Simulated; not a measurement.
System: Se (space group P3_121).

Calculation: plane-wave DFT, no spin polarisation; energies at scaled volumes of the given cell, shape and fractions fixed, counted from the fit's minimum, third-order Birch-Murnaghan fit. All runs: no spin polarisation.

```
       setting        value
        k mesh        7×7×6
   occupations  Fermi–Dirac
smearing width      0.05 eV
```

Settings that differ: r2SCAN + D3(BJ): density cutoff 2000 eV, wave cutoff 500 eV, potentials built-in PAW; PBE: density cutoff 1680 eV, wave cutoff 420 eV, potentials unnamed-code-PAW-large-core.

Predict the energy against volume, with one curve for each functional. The cases: r2SCAN + D3(BJ); PBE.

The fitted equilibrium volumes, smallest first, are r2SCAN + D3(BJ) 27.470, PBE 28.658 Å³/atom. The fitted bulk moduli, smallest first, are PBE 49.8, r2SCAN + D3(BJ) 57.5 GPa.

r2SCAN + D3(BJ):
```json
{"volume (Å³/atom)": "25.63", "energy (meV/atom)": "25.23"}
{"volume (Å³/atom)": "26.17", "energy (meV/atom)": "12.06"}
{"volume (Å³/atom)": "26.72", "energy (meV/atom)": "3.92"}
{"volume (Å³/atom)": "27.26", "energy (meV/atom)": "0.29"}
{"volume (Å³/atom)": "27.81", "energy (meV/atom)": "0.72"}
{"volume (Å³/atom)": "28.35", "energy (meV/atom)": "4.79"}
{"volume (Å³/atom)": "28.90", "energy (meV/atom)": "12.13"}
```

PBE:
```json
{"volume (Å³/atom)": "25.63", "energy (meV/atom)": "61.05"}
{"volume (Å³/atom)": "26.17", "energy (meV/atom)": "39.54"}
{"volume (Å³/atom)": "26.72", "energy (meV/atom)": "23.23"}
{"volume (Å³/atom)": "27.26", "energy (meV/atom)": "11.59"}
{"volume (Å³/atom)": "27.81", "energy (meV/atom)": "4.16"}
{"volume (Å³/atom)": "28.35", "energy (meV/atom)": "0.52"}
{"volume (Å³/atom)": "28.90", "energy (meV/atom)": "0.30"}
```

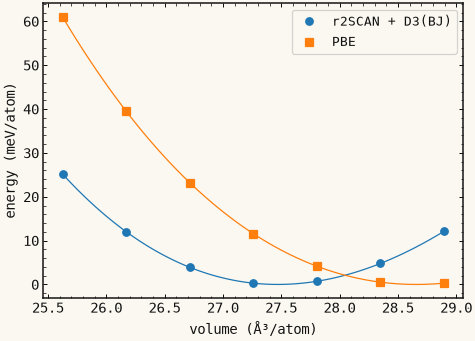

Keep in mind: the atomic fractions, and in a volume scan the shape, are frozen while scaling, which makes layered, chain and framework solids too stiff.

Wall time of the runs with 3 atoms in the input: PBE single point (7 runs), 2.6 to 4.3 s each; r2SCAN+D3(BJ) single point (7 runs), 8.9 to 11 s each; PBE equation of state, 23 s; r2SCAN+D3(BJ) equation of state, 69 s. They ran on 2 threads of Arm Neoverse V1. This isn't a like-for-like benchmark. The hosts were shared with other jobs. The program was a development build.
